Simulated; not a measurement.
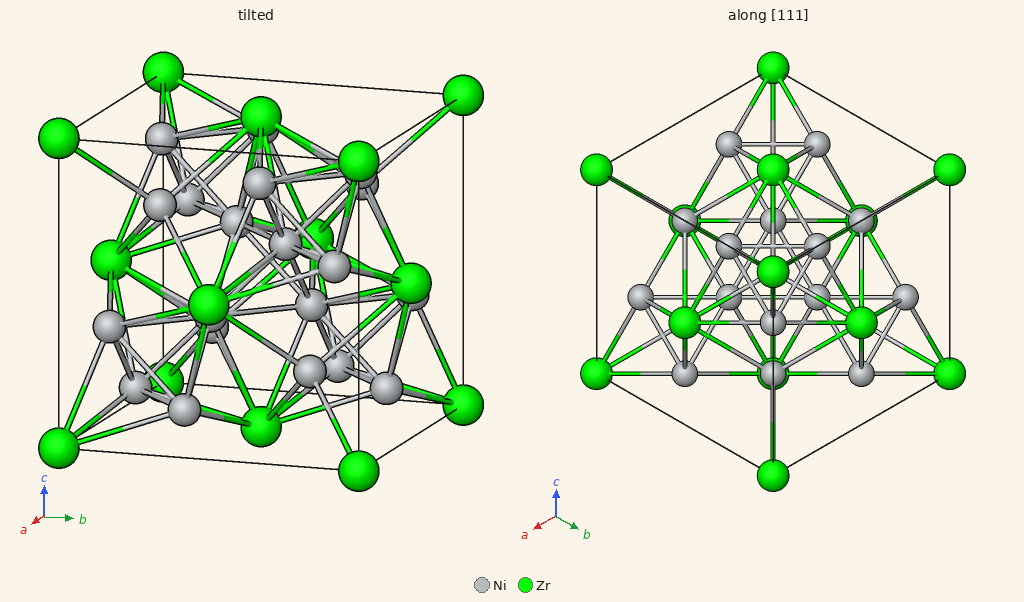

A ball-and-stick rendering, viewed slightly off an axis and along [111]. The conventional unit cell is drawn as a box. Cell: a = 6.708 Å, b = 6.708 Å, c = 6.708 Å, α = 90.00°, β = 90.00°, γ = 90.00°.

The stoichiometry is ZrNi$_{5}$. Space group F-43m (No. 216), lattice face-centred cubic. It has 24 atoms to the cell (4 Zr, 20 Ni). Zr is linked to 16 Ni at about 2.8 to 2.9 Å. The bonds build a three-dimensional framework.

The initial geometry was a structure as deposited in the Crystallography Open Database. Earlier steps of the study may have refined or changed the cell and positions. A calculation with the program used it as input.

The run behind this (6 atoms in its input) took 23 s of wall time on 2 threads (processor not recorded). The program was a development build.
